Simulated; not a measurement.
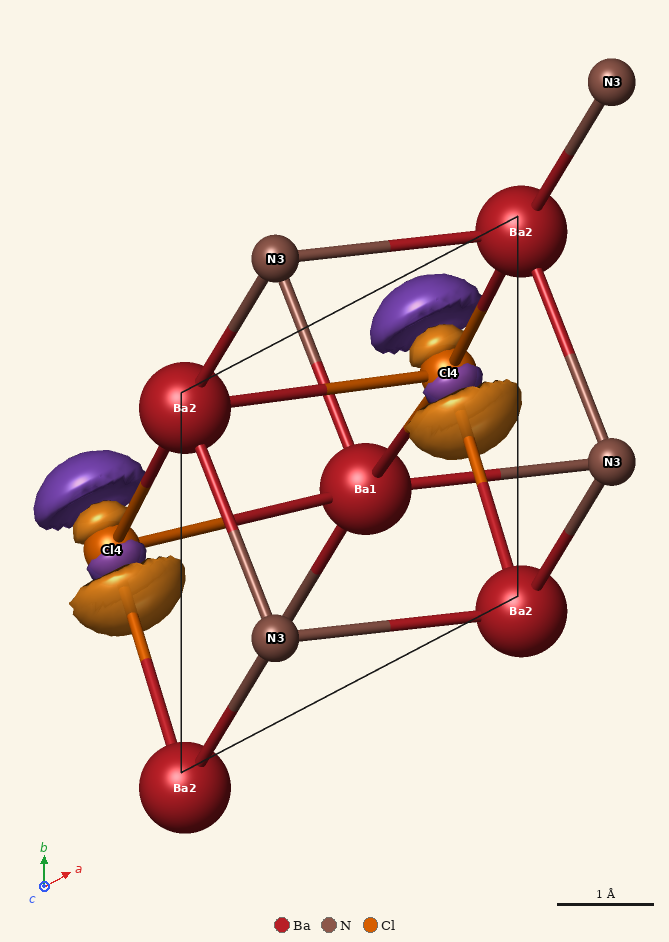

Ba₂NCl: one atom of the 4-atom cell (and its periodic copies) was moved a little. Density after less density before, orange at +0.3 and purple at −0.3 e/Å³, seen along the c axis; cell a = 4.13 Å, b = 4.13 Å, c = 8.01 Å, α = 75.05°, β = 75.05°, γ = 60.00°. The lobes lie largely inside the PAW sphere, where the density is a smoothed one.

Space group R-3m. The cell comes from a database of computed structures, not from a measurement.

Level of theory: DFT PBE, scalar-relativistic, plane waves, PAW.

Which atom moved, and which way?

Answer. Cl4 moved towards the orange lobe, downwards in the picture. In the run the shift was 0.15 Å roughly along [1 −2 0] in the axes of the cell drawn.

How much does the computed force on the atom change?

Answer. The force on it changes by 0.19 eV/Å along the move, against it: a stiffness of about 1.3 eV/Å² for this sublattice shift.

Run times: 2.5 min (moved atom) and 81 s (base cell), on 1 thread of Arm Neoverse N1 (shared host).
